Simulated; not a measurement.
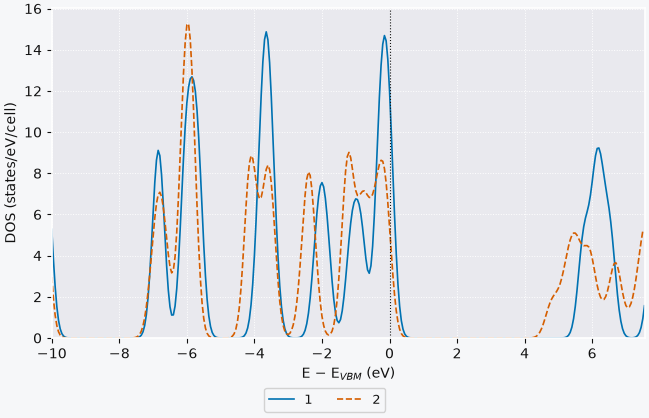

Densities of states of two runs on KSO2F, space group P2_1/m (No. 11), 10 atoms in the cell, each from its own valence-band top, built from the levels of each run's k mesh with Gaussians 0.4 eV wide, which blur the band edges.

Input of the base run:

```
crystal:
  lattice:
    - [6.977849, 0.0, 0.0]
    - [0.0, 5.675892, 0.0]
    - [-1.421739, 0.0, 4.44686]
  atoms:
    - { symbol: O, position: [0.6891, 0.0363, 0.3323] }
    - { symbol: O, position: [0.3109, 0.5363, 0.6677] }
    - { symbol: O, position: [0.3109, 0.9637, 0.6677] }
    - { symbol: O, position: [0.6891, 0.4637, 0.3323] }
    - { symbol: K, position: [0.2894, 0.25, 0.1517] }
    - { symbol: K, position: [0.7106, 0.75, 0.8483] }
    - { symbol: F, position: [0.8814, 0.25, 0.7818] }
    - { symbol: F, position: [0.1186, 0.75, 0.2182] }
    - { symbol: S, position: [0.8278, 0.25, 0.4245] }
    - { symbol: S, position: [0.1722, 0.75, 0.5755] }
  symmetry: { tolerance: 0.0003 }
kpoints:
  mp_grid: { grid: [3, 3, 4], shift: [0, 0, 0] }
magnetization:
  spin_polarized: false
scf:
  occupations: { method: fermi_dirac }
hamiltonian:
  pseudopotentials: { kind: paw }
  xc: pbe
basis:
  ecutwfc: 420
output:
  forces: true
  stress: true
  eigenvalues: true
```

Run as:
```bash
dft run input.yaml --threads 1 --pin off --max-ram 2560MiB --backend cpu --events-out ev --progress --plain --runs-dir out
```

The second run changes kpoints.mp_grid.grid from [3, 3, 4] to [1, 1, 1] and scf.max_iter from the default to 60.

Which curve is the changed run?

Answer. Curve 1. The base run has a gap of 4.70 eV on its mesh; the changed run has a gap of 5.76 eV on its mesh. The coarser mesh has fewer levels, so its curve breaks up into taller, sparser peaks. The free energy falls by 17.4 meV an atom. The changed input is faulty (one k-point for a small cell), so its curve is no property of the material.

On the base run: The atoms aren't at rest in this cell (largest force 4.8 eV/Å), so the relaxed material can differ.

Cost: of two timed runs behind this (inputs of 10 atoms), the shorter took 1.2 s of wall time and the longer 7.4 s, on one thread of Arm Neoverse V2. The hosts were shared, and the program was a development build.
